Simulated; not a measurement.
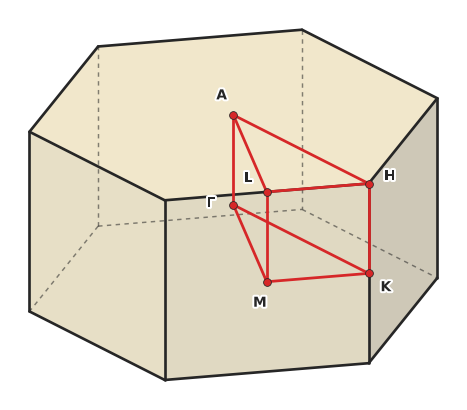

The figure shows the first Brillouin zone with its special points and a band path. Crystal: Hg, coordinates from a relaxation at fixed volume with DFT r2SCAN, scalar-relativistic, plane waves, PAW; the starting structure was generated, so it need not be a known form of this composition. The drawing is computed from the coordinates (standard cell, symmetry found to 0.002 Å).

Labels and path follow the convention of Hinuma et al. (2017), as computed by seekpath.

Question: Name the Bravais lattice of the crystal.

Answer: A primitive hexagonal lattice (hP; extended symbol hP2). The zone is a hexagonal prism in its combinatorial type: 8 faces (6 with 4 edges, 2 with 6 edges), 18 edges, 12 vertices.

Question: Write the standard path through the labelled points.

Answer: Γ–M–K–Γ–A–L–H–A | L–M | H–K

Run time: the r2SCAN fixed-volume relaxation behind this (2 atoms in its input) needed 15 s (wall time) on 2 threads (processor not recorded). The program was a development build.
